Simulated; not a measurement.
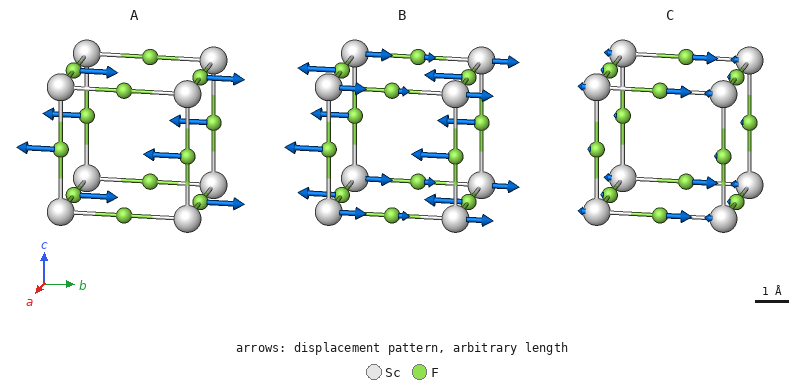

Three optical modes of a crystal of ScF$_{3}$ at 1.02 times its rest volume at the zone centre, in no order (one member of each degenerate set). The blue arrows give the relative displacements of the atoms. The picture is a ball-and-stick view of the cell of the calculation, seen slightly off an axis.

Method: DFT LDA, scalar-relativistic, plane waves, PAW. Settings: plane-wave cutoff 420 eV; k-point mesh 6 × 6 × 6; occupations fixed; no spin polarisation.

Frequencies are those without the non-analytic (LO–TO) term.

Order them from the lowest to the highest frequency (imaginary ones first).

Answer. A (133 cm⁻¹), B (195 cm⁻¹), C (457 cm⁻¹). A, T₂u: The Sc atoms stay at rest; all motion is along b; atoms of one kind move against one another, with no net shift of their sublattice; the F–Sc bond lengths don't change to first order, so for these it is a bending, tilting or sliding motion. B, T₁u: All motion is along b; it mainly bends the F–Sc bonds; the kinetic energy is shared as F 63 %, Sc 37 %. C, T₁u: All motion is along b; of the bonds it mainly stretches F–Sc, some lengthening while others shorten; the kinetic energy is shared as F 81 %, Sc 19 %.

Time and hardware: the LDA phonon run behind this took 59 s on one thread of Arm Neoverse V1, with a peak memory of 0.64 GiB. Launch command: `dft run input.yaml --threads 1 --pin off --max-ram 3072MiB --backend cpu --events-out ev --progress --plain --runs-dir out`. The host was shared, so the time is rough. The program was a development build.
